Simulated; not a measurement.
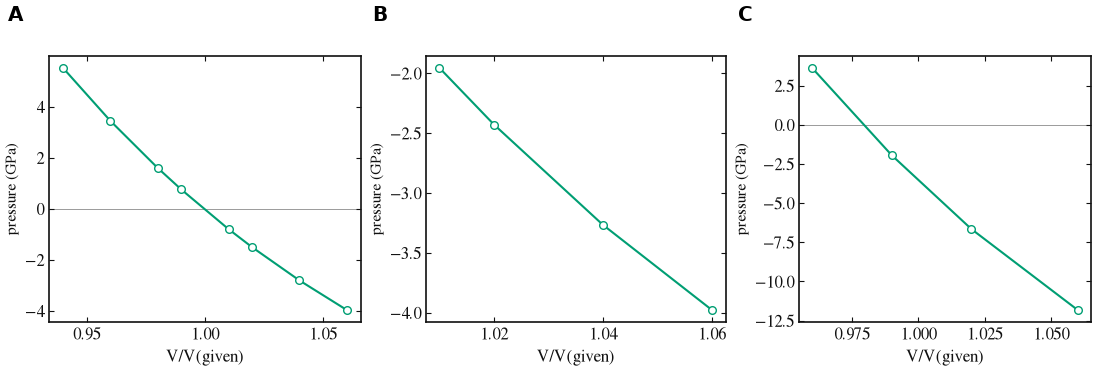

Each panel shows the pressure against V/V(given) for one of these solids: BaTiO₃, P4mm (No. 99), 12.9 Å³/atom; Cd, P6_3/mmc (No. 194), 21.6 Å³/atom; SnP, I4mm (No. 107), 21.9 Å³/atom.

Computed with an electronic-structure code: periodic Kohn-Sham DFT of a crystal at fixed atoms, scaled to the stated factor times the given cell; pressure positive in compression, energy less spherical unpolarised free atoms. Level: PBEsol.

Match the panels to the solids.

A is SnP (pressure from −3.969 GPa to 5.516 GPa); B is Cd (pressure from −3.978 GPa to −1.956 GPa); C is BaTiO₃ (pressure from −11.8 GPa to 3.6 GPa).

For BaTiO₃, limits of the calculation: PAW files made with PBE; field gradient without spin-orbit coupling on heavy atoms; no spin-orbit coupling on heavy atoms; the atomic fractions, and in a volume scan the shape, are frozen while scaling, which makes layered, chain and framework solids too stiff.

For Cd, limits of the calculation: field gradient without spin-orbit coupling on heavy atoms; no gap: field gradients move with the k mesh; the volumes run don't bracket the minimum of the energy, so any equilibrium value is extrapolated; the atomic fractions, and in a volume scan the shape, are frozen while scaling, which makes layered, chain and framework solids too stiff.

For SnP, limits of the calculation: field gradient without spin-orbit coupling on heavy atoms; no gap: field gradients move with the k mesh; the atomic fractions, and in a volume scan the shape, are frozen while scaling, which makes layered, chain and framework solids too stiff.

Time and hardware: 16 timed runs behind this (inputs of 2 to 5 atoms) needed 3.1 to 20 s of wall time each (median 10 s), on 1 to 2 threads of Intel Xeon 6975P-C (Granite Rapids). Launch command of the longest: `dft run input.yaml --threads 1 --pin off --max-ram 3072MiB --backend cpu --events-out ev --progress --plain --runs-dir out`. The hosts were shared, so the times are rough. The program was a development build.
